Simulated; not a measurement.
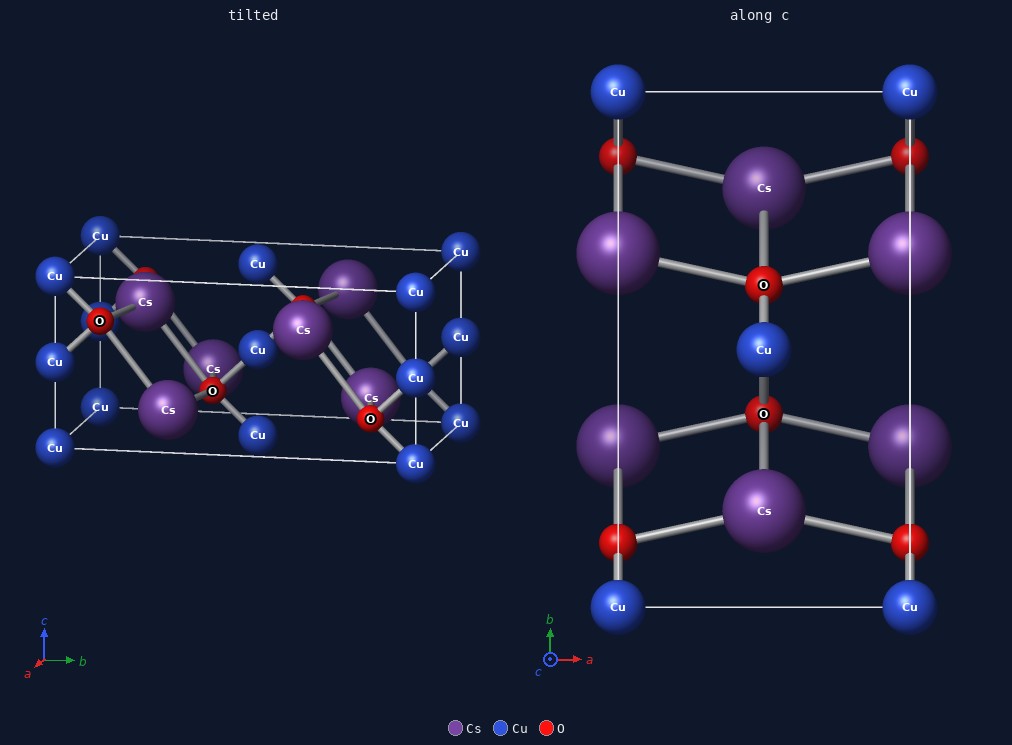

A ball-and-stick rendering, viewed slightly off an axis and along the c axis. The wireframe shows the conventional unit cell.

CsCuO, space group Cmcm (No. 63), a = 5.962 Å, b = 10.532 Å, c = 4.989 Å, α = 90.00°, β = 90.00°, γ = 90.00°. The cell started as a structure as deposited in the Crystallography Open Database. Earlier steps of the study may have refined or changed the cell and positions. A calculation with the program used it as input.

This one geometry was computed with an electronic-structure code (DFT, plane waves, PAW) at six levels of theory: LDA, PBE0, Hartree-Fock, PBE, r2SCAN and dielectric-dependent PBE0 (fraction 1/eps_inf of PBE). It was relaxed beforehand with r2SCAN.

Which level gives the highest pressure at this volume, and what does that say about its equilibrium volume?

Highest: Hartree-Fock (3.8 GPa), which points to the largest equilibrium volume. Lowest, with the smallest volume: LDA (-2.9 GPa). Levels within 0.5 GPa of each other can't be told apart.

How does the band gap change with the level of theory?

LDA: a gap of 1.02 eV, indirect; PBE: a gap of 1.11 eV, indirect; r2SCAN: a gap of 1.30 eV, indirect; dielectric-dependent PBE0 (fraction 1/eps_inf of PBE): a gap of 2.95 eV, indirect; PBE0: a gap of 2.97 eV, indirect; Hartree-Fock: a gap of 8.88 eV, indirect.

Collect the results in a table.

| level | cutoff (eV) | k-mesh of the run's cell | gap (eV) | pressure (GPa) |
| --- | --- | --- | --- | --- |
| LDA | 420 | 6×6×6 | 1.02 | -2.9 |
| PBE0 | 420 | 4×4×4 | 2.97 | 0.7 |
| Hartree-Fock | 420 | 4×4×4 | 8.88 | 3.8 |
| PBE | 420 | 6×6×6 | 1.11 | 1.7 |
| r2SCAN | 500 | 6×6×6 | 1.30 | 0.0 |
| dielectric-dependent PBE0 (fraction 1/eps_inf of PBE) | 420 | 4×4×4 | 2.95 | 0.7 |

Gaps are taken on the k-mesh, the band path or extra points of each run.

Time and hardware: 6 timed runs behind this (inputs of 6 atoms) needed 7.2 s to 4.6 min of wall time each (median 64 s), on 2 threads of AMD EPYC 7R13 (Zen 3), plus one NVIDIA H100 GPU for 3 of the runs. For example: LDA single point, 7.2 s on 2 threads; PBE band structure, 11 s on 2 threads; r2SCAN single point, 16 s on 2 threads; PBE0 single point, 1.9 min on one NVIDIA H100 GPU, with 2 threads. Each time covers all that its run computed. The hosts were shared, so the times are rough. The program was a development build.
